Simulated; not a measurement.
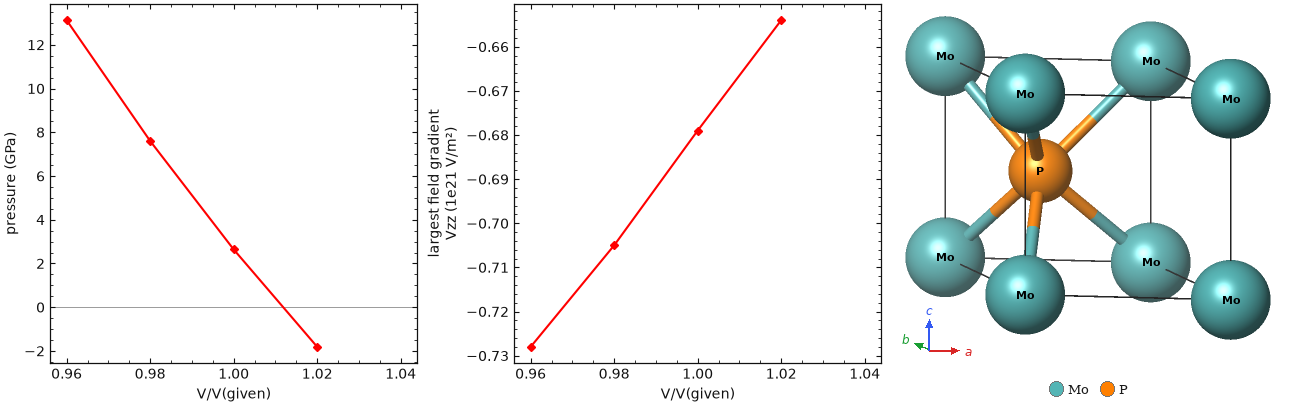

Plotted: pressure and largest field gradient Vzz against V/V(given) for MoP, space group P-6m2 (No. 187). The conventional cell is drawn beside the plot.

The given structure:
```cif
data_structure
_symmetry_space_group_name_H-M 'P 1'
_symmetry_Int_Tables_number 1
_cell_length_a 3.2230
_cell_length_b 3.2230
_cell_length_c 3.1910
_cell_angle_alpha 90.000
_cell_angle_beta 90.000
_cell_angle_gamma 120.000
_cell_volume 28.71
loop_
_atom_site_label
_atom_site_type_symbol
_atom_site_fract_x
_atom_site_fract_y
_atom_site_fract_z
_atom_site_occupancy
Mo1 Mo 0.00000 0.00000 0.00000 1
P1 P 0.33333 0.66667 0.50000 1
```

How it was computed, with an electronic-structure code: periodic Kohn-Sham DFT of a crystal at fixed atoms, scaled to the stated factor times the given cell; pressure positive in compression. Level: PBE.

method frozen-core PAW; relativity scalar; k mesh 12×12×10; occupations Fermi–Dirac; smearing width 0.03 eV; wave cutoff 420 eV; PAW set soft_2.

V(given) is 14.35 Å³/atom.

The point at V/V(given) 1.04 is left out of the plot. What does the calculation give there?

```
V/V(given)  pressure (GPa)  largest field gradient Vzz (1e21 V/m²)
      1.04            -5.8                                  -0.631
```

Caveats: field gradient without spin-orbit coupling on heavy atoms; no gap: field gradients move with the k mesh; the atomic fractions, and in a volume scan the shape, are frozen while scaling, which makes layered, chain and framework solids too stiff.

Time and hardware: 5 timed runs behind this (inputs of 2 atoms) took 2.8 to 16 s of wall time each (median 3.1 s), on one thread (processor not recorded). The program was a development build.
